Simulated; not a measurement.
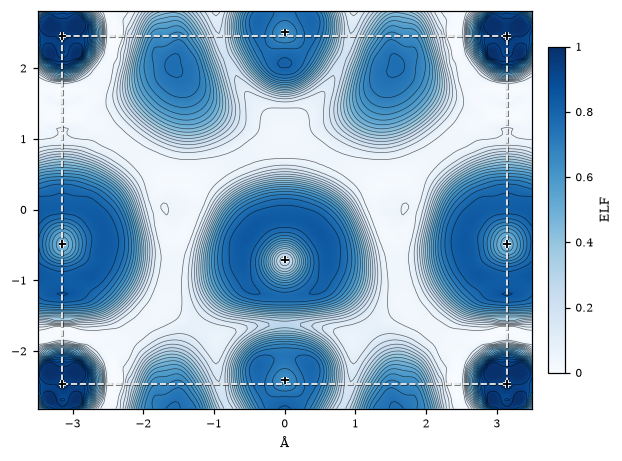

The electron localisation function on a plane through atoms (crosses mark nuclei in the plane).

Level of theory: DFT PBEsol, scalar-relativistic, plane waves, PAW.

Candidates:
A. Li₃VO₄, a = 6.29 Å, b = 5.42 Å, c = 4.92 Å, α = 90.00°, β = 90.00°, γ = 90.00°. Space group Pmn2₁; computed without spin polarisation.
B. TiAs, a = 3.60 Å, b = 3.60 Å, c = 11.97 Å, α = 90.00°, β = 90.00°, γ = 120.00°. Space group P6₃/mmc; computed without spin polarisation.

Which candidate gave the map?

Candidate A: Li₃VO₄ on the (010) plane of the conventional cell, which holds Li, V and O. V–O (1.71 Å): the ELF peaks at about 0.80 in the valence shell of O, 0.5 Å from its nucleus, and is about 0.30 at the midpoint. Li–O (1.99 Å): the ELF peaks at about 0.85 in the valence shell of O, 0.7 Å from its nucleus, and falls to about 0 next to Li (a largely ionic contact).

Of two timed runs behind this (inputs of 8 to 16 atoms), the shorter took 6.2 s of wall time and the longer 1.8 min, on 2 to 8 threads of AMD EPYC 9R45 (Zen 5) or Intel Xeon Platinum 8259CL (Skylake/Cascade Lake). The hosts were shared, and the program was a development build.
